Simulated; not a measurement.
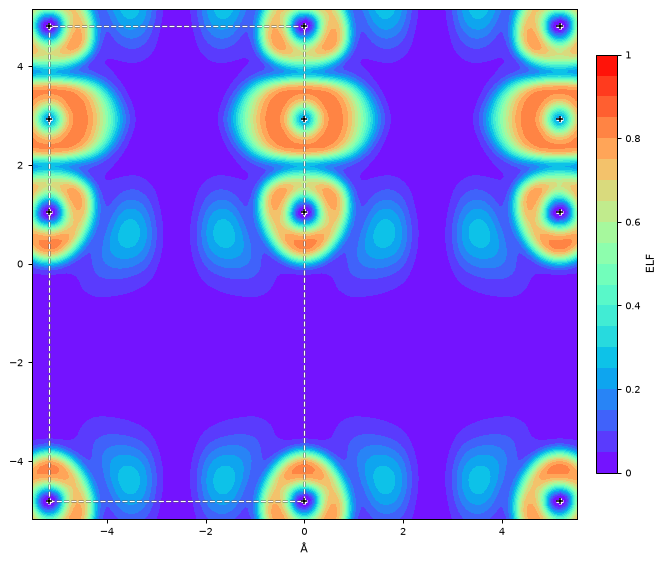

The ELF on a plane through atoms (crosses mark nuclei in the plane).

These are results of DFT PBEsol, scalar-relativistic, plane waves, PAW, not measurements.

Candidates:
A. CoO, a = 2.81 Å, b = 2.81 Å, c = 5.07 Å, α = 90.00°, β = 90.00°, γ = 120.00°. Space group P6₃/mmc; started from the nickel arsenide prototype, which need not be the ambient phase; computed pressure about 7 GPa in this cell; spin-polarised.
B. Ta₂O₅, a = 5.17 Å, b = 5.17 Å, c = 9.63 Å, α = 90.00°, β = 90.00°, γ = 90.00°. Space group I422; a cell that goes back to a database of computed crystals (as listed there, or changed since), not necessarily the ambient phase.
C. NiGe, a = 5.44 Å, b = 5.44 Å, c = 5.44 Å, α = 90.00°, β = 90.00°, γ = 90.00°. Space group F-43m; started from the zinc blende prototype, which need not be the ambient phase; computed pressure about −8 GPa in this cell; the program warned that a starting moment wasn't kept; spin-polarised, but the moments vanished.

Q: Which system is this?

A: Candidate B: Ta₂O₅ on the (010) plane of the conventional cell, which holds Ta and O. Ta–O (1.89 Å): the ELF peaks at about 0.80 in the valence shell of O, 0.6 Å from its nucleus, and drops to about 0.25 between the two atoms: no localised pair shows between them.

Wall times: PBEsol single point (2 runs, 2 to 4 atoms), 45 to 49 s each on one thread of Arm Neoverse V1; PBEsol cell relaxation (7 atoms), 4.7 min on 2 threads of Arm Neoverse N1. The times give a sense of scale, and aren't a controlled comparison. The hosts were shared, and the program was a development build.
